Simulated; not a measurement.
## InSb: one change and its effect

System: InSb (2 atoms in the cell).
Method of the first run: DFT PBE, scalar-relativistic, plane waves, PAW, no spin polarisation.

The structure derives from a Materials Project entry. Text and figures count atoms from 1; the logs count them from 0 in places.

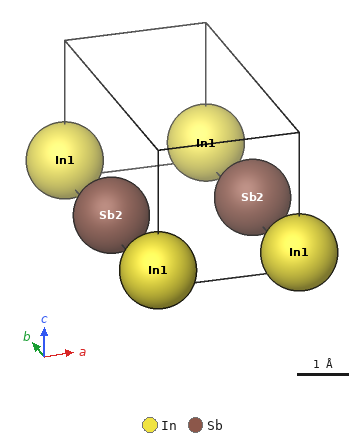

The structure (spheres-only view of the cell of the calculation, seen at an oblique angle; atoms are numbered from 1 in the order of the input).

## Input, the first run
```yaml
crystal:
  lattice:
    - [2.9364731795, 0.0, 0.0]
    - [0.0, 5.9221348778, 0.0]
    - [0.0, 0.0, 2.9362114208]
  atoms:
    - { symbol: In, position: [0.0, 0.0, 0.1245711321] }
    - { symbol: Sb, position: [0.0, 0.5, 0.1254288679] }
basis:
  ecutwfc: 420
kpoints:
  mp_grid: { grid: [20, 10, 20] }
hamiltonian:
  xc: pbe
scf:
  occupations: { method: gaussian, width: 0.15 }
output:
  forces: true
  stress: true
  eigenvalues: true
```

Launched with:
```bash
dft run input.yaml --threads 2 --pin off --max-ram 5120MiB --backend cpu --events-out ev --progress --plain --runs-dir out
```

Hardware: 2 threads of Intel Xeon @ 2.70GHz, 189 GiB of memory available, shared host.

## Output, shortened to warnings, some set-up lines, iterations and results (the first run)
```
Basis set: ecut = 420 eV, 975 PW (Γ), exchange–correlation on 40×80×40 points (8 copies of the dense FFT grid, shifted against one another)
Symmetry: 4 space group operations
k-points: 726 of 4000 (time reversal used)
Initial density: superposition of atomic densities (neutral atoms: chi_scale 0, normalization atom), corrected by the library's trained network
[...]
SCF iter   1: F=—  HF=-12081.999850 eV  |F-HF|=—  |Δ(HF+E_count)|=         —  Δρ=9.10e-4  dr2=5.04e-4  ethr=1.77e-3  ⟨swp⟩=5.4  Hψ=63399  notcnv=0
SCF iter   2: F=—  HF=-12081.998247 eV  |F-HF|=—  |Δ(HF+E_count)|=   1.60e-3  Δρ=7.52e-4  dr2=3.53e-4  ethr=1.80e-6  ⟨swp⟩=2.2  Hψ=28904  notcnv=0
SCF iter   3: F=—  HF=-12081.998255 eV  |F-HF|=—  |Δ(HF+E_count)|=   7.82e-6  Δρ=3.58e-4  dr2=1.08e-4  ethr=1.26e-6  ⟨swp⟩=2.1  Hψ=19561  notcnv=0
SCF iter   4: F=—  HF=-12081.998269 eV  |F-HF|=—  |Δ(HF+E_count)|=   1.32e-5  Δρ=1.79e-4  dr2=2.34e-5  ethr=3.87e-7  ⟨swp⟩=2.0  Hψ=18548  notcnv=0
SCF iter   5: F=—  HF=-12081.998271 eV  |F-HF|=—  |Δ(HF+E_count)|=   2.49e-6  Δρ=1.13e-4  dr2=4.29e-6  ethr=8.37e-8  ⟨swp⟩=2.0  Hψ=19505  notcnv=0
SCF iter   6: F=—  HF=-12081.998270 eV  |F-HF|=—  |Δ(HF+E_count)|=   7.94e-7  Δρ=6.17e-5  dr2=1.19e-6  ethr=1.53e-8  ⟨swp⟩=2.1  Hψ=22809  notcnv=0
SCF iter   7: F=—  HF=-12081.998270 eV  |F-HF|=—  |Δ(HF+E_count)|=   6.16e-7  Δρ=2.16e-5  dr2=1.60e-7  ethr=4.24e-9  ⟨swp⟩=2.7  Hψ=22516  notcnv=0
SCF iter   8: F=-12081.998269 eV  HF=-12081.998270 eV  |F-HF|=1.34e-9  |Δ(HF+E_count)|=   8.76e-8  Δρ=1.37e-6  dr2=1.43e-9  ethr=3.57e-10  ⟨swp⟩=4.7  Hψ=48016  notcnv=0
SCF 1 converged in 8 iterations: F = -12081.998269 eV  dr2 = 1.43e-9
SCF converged after 8 iterations
Free energy (F): -12081.998269 eV
Harris-Foulkes:  -12081.998270 eV  (|F-HF|=1.34e-9)
Internal energy: -12081.986068 eV  (E = F + TS)
E sigma→0 (E₀):  -12081.992169 eV
Entropy (-TS):   -0.012201 eV (-6.101 meV/atom)
Fermi energy:    11.482422 eV
--- Per-component energies (eV) ---
  E_band       = -157.382512
  E_kinetic    = 452.315101
  E_local      = -2566.162008  (includes V_loc(G=0)·N_el)
  E_nonlocal   = 728.953632
  E_hartree    = 1110.623191
  E_xc         = -355.836815
  E_vxc        = -198.270848  (∫ρ·V_xc dr)
  E_paw        = -8728.760491  (= ΣΔE_a)
  E_vpaw       = -795.463256  (= ΣTr[D̂ρ^β])
  E_aug_tail   = 0.000025  (compensation charges beyond the density's cutoff)
  E_ewald      = -2723.118703
  E_smearing   = -0.012201  (= −TS)
  E_closure    = 0.000000  (closes the sum)
  Σ components = -12081.998269   (vs F -12081.998269, Δ=0.00e0)
--- Forces (eV/Å), atoms counted from 1 ---
  atom   1  In     0.00000000     0.00000000    -0.00022754
  atom   2  Sb     0.00000000     0.00000000     0.00022753
  max |Σ_I F_I| component: 1.10e-8 eV/Å
--- Stress (GPa, compression-positive) ---
        9.653456       0.000000       0.000000
        0.000000       9.451115       0.000000
        0.000000       0.000000       9.662706
  P = ⅓ Tr σ = 9.5891 GPa (95.891 kbar)
```

The second run used a changed input.

## The two runs side by side

```csv
quantity,the first run,the second run
outcome,converged,converged
free energy per atom (eV),−6040.9991,−6041.0502
"energy per atom, smearing taken to zero (eV)",−6040.9961,−6041.0473
gap on the mesh (eV),0.00,0.00
pressure (GPa),9.59,4.49
volume per atom (Å³),25.53,27.55
largest force (eV/Å),0.000,0.001
SCF iterations,8,7
irreducible k-points,726,726
plane waves at Γ,975,1081
wall time (shared host),34 s,49 s
```

Which change of the input explains these differences?

The change (lines with − go, lines with + come):
```diff
-    - [0.0, 0.0, 2.9362114208]
+    - [0.0, 0.0, 3.1680175856]
```

With the same functional and potentials, the second run lies 51.1 meV per atom lower. The pressure goes from 9.59 to 4.49 GPa. The volume per atom goes from 25.53 to 27.55 Å³. The SCF takes 7 iterations against 8. The plane waves at Γ go from 975 to 1081. On the same kind of shared host the second run took about 1.4 times as long.

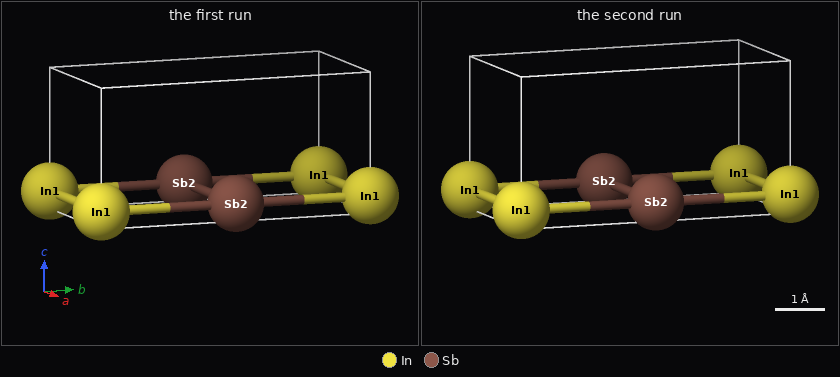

The two input geometries at one scale (ball-and-stick view of the cell of the calculation, seen slightly off an axis). The atoms keep their places relative to the cell (all moves are under 0.005 Å). Cell: a stays at 2.936 Å, b stays at 5.922 Å, c 2.936 → 3.168 Å (+7.9 %). Volume +7.9 %. Among the contacts that change: Sb2–Sb2 2.936 → 3.168 Å, In1–In1 2.936 → 3.168 Å.

## Output, shortened to warnings, some set-up lines, iterations and results (the second run)
```
Basis set: ecut = 420 eV, 1081 PW (Γ), exchange–correlation on 40×80×48 points (8 copies of the dense FFT grid, shifted against one another)
Symmetry: 4 space group operations
k-points: 726 of 4000 (time reversal used)
Initial density: superposition of atomic densities (neutral atoms: chi_scale 0, normalization atom), corrected by the library's trained network
[...]
SCF iter   1: F=—  HF=-12082.103713 eV  |F-HF|=—  |Δ(HF+E_count)|=         —  Δρ=1.65e-3  dr2=7.87e-3  ethr=1.77e-3  ⟨swp⟩=5.5  Hψ=63653  notcnv=0
SCF iter   2: F=—  HF=-12082.101148 eV  |F-HF|=—  |Δ(HF+E_count)|=   2.57e-3  Δρ=1.12e-3  dr2=3.55e-3  ethr=2.81e-5  ⟨swp⟩=2.5  Hψ=26855  notcnv=0
SCF iter   3: F=—  HF=-12082.100524 eV  |F-HF|=—  |Δ(HF+E_count)|=   6.24e-4  Δρ=7.10e-4  dr2=3.18e-4  ethr=1.27e-5  ⟨swp⟩=2.9  Hψ=23384  notcnv=0
SCF iter   4: F=—  HF=-12082.100414 eV  |F-HF|=—  |Δ(HF+E_count)|=   1.10e-4  Δρ=3.56e-4  dr2=4.48e-5  ethr=1.14e-6  ⟨swp⟩=2.6  Hψ=22810  notcnv=0
SCF iter   5: F=—  HF=-12082.100398 eV  |F-HF|=—  |Δ(HF+E_count)|=   1.61e-5  Δρ=9.81e-5  dr2=6.01e-6  ethr=1.60e-7  ⟨swp⟩=2.0  Hψ=22776  notcnv=0
SCF iter   6: F=—  HF=-12082.100397 eV  |F-HF|=—  |Δ(HF+E_count)|=   6.01e-7  Δρ=4.21e-5  dr2=7.30e-7  ethr=2.14e-8  ⟨swp⟩=3.0  Hψ=23864  notcnv=0
SCF iter   7: F=-12082.100397 eV  HF=-12082.100397 eV  |F-HF|=7.07e-8  |Δ(HF+E_count)|=   2.17e-7  Δρ=1.48e-5  dr2=7.36e-8  ethr=3.57e-10  ⟨swp⟩=4.0  Hψ=56079  notcnv=0
SCF 1 converged in 7 iterations: F = -12082.100397 eV  dr2 = 7.36e-8
SCF converged after 7 iterations
Free energy (F): -12082.100397 eV
Harris-Foulkes:  -12082.100397 eV  (|F-HF|=7.07e-8)
Internal energy: -12082.088695 eV  (E = F + TS)
E sigma→0 (E₀):  -12082.094546 eV
Entropy (-TS):   -0.011702 eV (-5.851 meV/atom)
Fermi energy:    10.230982 eV
--- Per-component energies (eV) ---
  E_band       = -186.882658
  E_kinetic    = 450.085429
  E_local      = -2679.457284  (includes V_loc(G=0)·N_el)
  E_nonlocal   = 728.573826
  E_hartree    = 1152.827325
  E_xc         = -354.806627
  E_vxc        = -196.850285  (∫ρ·V_xc dr)
  E_paw        = -8728.412345  (= ΣΔE_a)
  E_vpaw       = -794.905274  (= ΣTr[D̂ρ^β])
  E_aug_tail   = 0.000024  (compensation charges beyond the density's cutoff)
  E_ewald      = -2650.899043
  E_smearing   = -0.011702  (= −TS)
  E_closure    = -0.000000  (closes the sum)
  Σ components = -12082.100397   (vs F -12082.100397, Δ=0.00e0)
--- Forces (eV/Å), atoms counted from 1 ---
  atom   1  In     0.00000000    -0.00000000    -0.00058371
  atom   2  Sb    -0.00000000     0.00000000     0.00058369
  max |Σ_I F_I| component: 2.38e-8 eV/Å
--- Stress (GPa, compression-positive) ---
        7.419894      -0.000000       0.000000
       -0.000000       6.660217      -0.000000
        0.000000      -0.000000      -0.607879
  P = ⅓ Tr σ = 4.4907 GPa (44.907 kbar)
```

For the first run: The cell is under a pressure of 9.6 GPa at this level, so it is not at its volume of zero pressure.
